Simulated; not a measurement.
Read the following structure.

```
Ga Sb
1.0
     6.11800    0.00000    0.00000
     0.00000    6.11800    0.00000
     0.00000    0.00000    6.11800
Ga Sb
4 4
Cartesian
  0.0020 5.9881 3.2149
  6.0470 3.2132 5.9481
  3.0808 6.0975 0.0067
  3.1061 3.0552 3.0664
  1.4275 4.5277 4.5618
  1.2698 1.5257 1.5697
  4.6141 4.6961 1.5114
  4.4879 1.6716 4.6793
```

Question: Describe what this structure looks like.

Answer: Its composition is GaSb. Space group: P1, with no symmetry beyond the lattice. It is a distorted form of a face-centred cubic structure, space group F-43m (No. 216) within 0.45 Å: zinc blende (sphalerite type). Atoms per cell: 8 (4 Ga, 4 Sb). Ga sits among four Sb in a distorted tetrahedral arrangement at 2.43 to 2.85 Å. About every Sb there are four Ga in a distorted tetrahedral arrangement at 2.43 to 2.85 Å. The bonds build a three-dimensional framework.

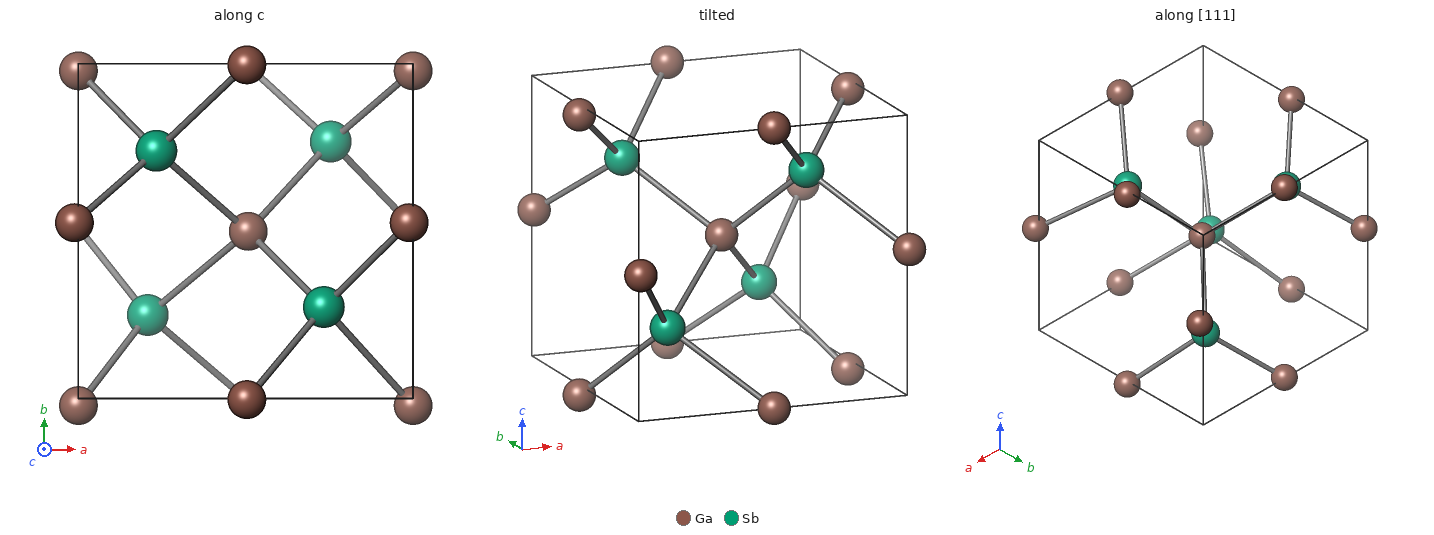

Ball-and-stick drawing of the structure, looking along the c axis, slightly off an axis and along [111]. The unit cell is outlined; an atom on or near a face, edge or corner is repeated at each equivalent position.

Its origin is a structure as deposited in the Crystallography Open Database. The cell was then strained or its atoms displaced on purpose. It went into a calculation with the program.

At this level of theory the run's own cell isn't at rest (force components up to 2.6 eV/Å), so its distances can differ from those at equilibrium, the more so the softer the solid.

Timing: the PBE single point behind this (8 atoms in its input) took 3.4 min of wall time on one thread of Intel Xeon 6975P-C (Granite Rapids), with a peak memory of 2.4 GiB. Launch command: `dft run input.yaml --threads 1 --pin off --max-ram 2560MiB --backend cpu --events-out ev --progress --plain --runs-dir out`. The host was shared, so the time is rough. The program was a development build.
